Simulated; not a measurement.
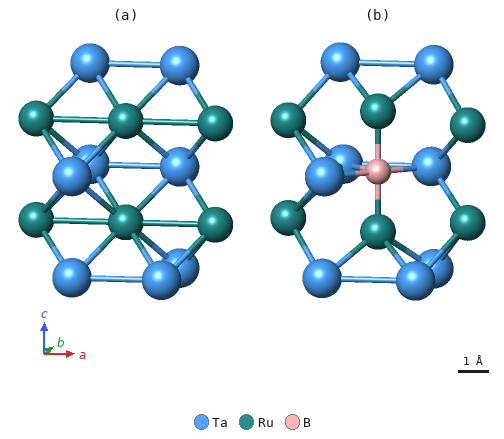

Left: perfect TaRu. Right: the same region with one point defect, after relaxing the atoms in a supercell of 32 sites. The picture is a ball-and-stick view of the atoms within 4.6 Å of one point, in a slice 3.4 Å thick across the line of sight, seen slightly off an axis.

Computed with an electronic-structure code, DFT PBE, scalar-relativistic, plane waves, PAW. Set-up: plane-wave cutoff 420 eV; k-point mesh 4 × 4 × 4; occupations gaussian; smearing width 0.1 eV; no spin polarisation. The cell is small and the k-mesh coarse, so the numbers are rough. The axes drawn are those of the host's conventional cell.

> What kind of defect was made?

An extra boron atom is put between the host's atoms (an interstitial).

The charge state of the cell is 0.

> What does the relaxation do around it?

The B atom starts with 2 Ta at 1.80 Å, 2 Ru at 1.80 Å around its place and ends with 2 Ru at 2.03 Å, 4 Ta at 2.18 Å. Of the host's atoms, a ruthenium atom moves furthest from its site, by 0.32 Å. The B atom itself moves about 0.57 Å from where it was put, the exact value depending on how a shift of the host is counted. Relaxing the atoms from the host's sites lowers the energy by 5.85 eV. At a tolerance of 0.02 Å the relaxed supercell has space group Fmmm.

Wall time of the runs, where recorded: PBE single point (32 atoms), 73 s on 4 threads of Arm Neoverse N1; PBE relaxation (33 atoms), 23 min on 4 threads of Arm Neoverse V1. Each time covers all that its run computed. The machines were shared, so the times are rough. The program was a development build.
